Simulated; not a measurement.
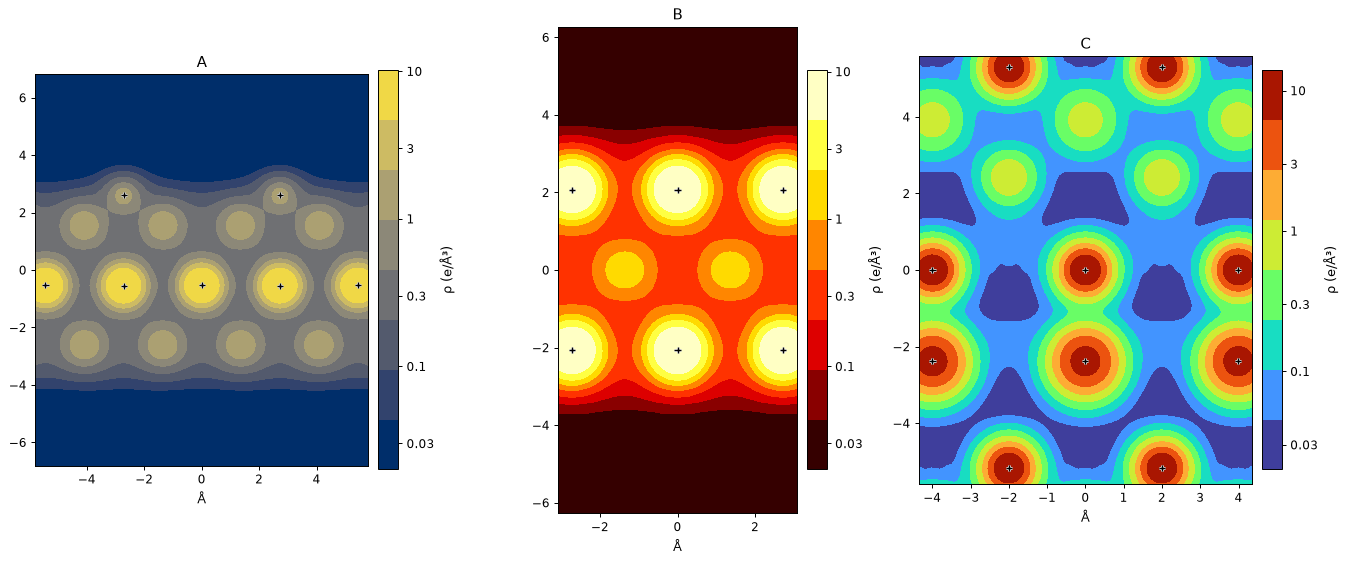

The valence pseudo-density of 3 systems, each on a plane through atoms (crosses mark nuclei in the plane).

Computed with an electronic-structure code, DFT PBE, scalar-relativistic, plane waves, PAW.

System 1: PbF$_{2}$, the (101) plane of the conventional cell. Space group Pnma; changed on purpose from its base cell (volume × 1.06, shape and atoms relaxed).

```
CELL_PARAMETERS angstrom
6.70921 0.00000 0.00000
0.00000 3.99383 0.00000
0.00000 0.00000 8.04823
ATOMIC_POSITIONS crystal
Pb 0.74028 0.75000 0.08657
Pb 0.25972 0.25000 0.91343
Pb 0.75972 0.25000 0.58657
Pb 0.24028 0.75000 0.41343
F 0.14313 0.75000 0.07501
F 0.85687 0.25000 0.92499
F 0.35687 0.25000 0.57501
F 0.64313 0.75000 0.42499
F 0.50725 0.75000 0.86259
F 0.49275 0.25000 0.13741
F 0.99275 0.25000 0.36259
F 0.00725 0.75000 0.63741
```

System 2: HRu$_{12}$ (slab), the (010) plane of the calculation cell, a cut from vacuum to vacuum. Computed without spin polarisation.

```cif
data_structure
_symmetry_space_group_name_H-M 'P 1'
_symmetry_Int_Tables_number 1
_cell_length_a 5.4401
_cell_length_b 5.4401
_cell_length_c 23.2968
_cell_angle_alpha 90.000
_cell_angle_beta 90.000
_cell_angle_gamma 120.000
_cell_volume 597.08
loop_
_atom_site_label
_atom_site_type_symbol
_atom_site_fract_x
_atom_site_fract_y
_atom_site_fract_z
_atom_site_occupancy
Ru1 Ru 0.16667 0.33333 0.36486 1
Ru2 Ru 0.16667 0.83333 0.36486 1
Ru3 Ru 0.66667 0.33333 0.36486 1
Ru4 Ru 0.66667 0.83333 0.36486 1
Ru5 Ru 0.33441 0.16559 0.45376 1
Ru6 Ru 0.33441 0.66882 0.45376 1
Ru7 Ru 0.83118 0.16559 0.45376 1
Ru8 Ru 0.83333 0.66667 0.45340 1
Ru9 Ru 0.16667 0.33333 0.54231 1
Ru10 Ru 0.16942 0.83471 0.54343 1
Ru11 Ru 0.66529 0.33058 0.54343 1
Ru12 Ru 0.66529 0.83471 0.54343 1
H1 H 0.83333 0.66667 0.58890 1
```

System 3: Ru (slab), the (11̄0) plane of the calculation cell, a cut from vacuum to vacuum. Computed without spin polarisation.

```
Ru
1.0
     5.44005    0.00000    0.00000
    -2.72003    4.71122    0.00000
     0.00000    0.00000   21.29677
Ru
12
Direct
  0.16667 0.33333 0.39912
  0.16667 0.83333 0.39912
  0.66667 0.33333 0.39912
  0.66667 0.83333 0.39912
  0.33333 0.16667 0.49643
  0.33333 0.66667 0.49643
  0.83333 0.16667 0.49643
  0.83333 0.66667 0.49643
  0.16667 0.33333 0.59374
  0.16667 0.83333 0.59374
  0.66667 0.33333 0.59374
  0.66667 0.83333 0.59374
```

Question: Which map belongs to which system?

Answer: Panel A is system 2, HRu$_{12}$: the plane holds Ru and H. Ru–Ru (2.72 Å): the density is about 0.38 e/Å³ at the midpoint. Panel B is system 3, Ru: the plane holds Ru. Ru–Ru (2.72 Å): the density is about 0.38 e/Å³ at the midpoint. Panel C is system 1, PbF$_{2}$: the plane holds Pb and F. Pb–F (2.39 Å): ρ is about 0.36 e/Å³ halfway.

Wall times: PBE fixed-volume relaxation (12 atoms), 3.1 min on 4 threads; PBE relaxation (2 runs, 12 to 13 atoms), 85 s to 5.2 min each on 2 threads. They ran on Intel Xeon Platinum 8259CL (Skylake/Cascade Lake) or Intel Xeon at 2.5 GHz (Skylake/Cascade Lake). Launch command of the longest: `dft run input.yaml --threads 2 --pin off --max-ram 5120MiB --backend cpu --events-out ev --progress --plain --runs-dir out`. The times give a sense of scale, and aren't a controlled comparison. The hosts were shared, and the program was a development build.
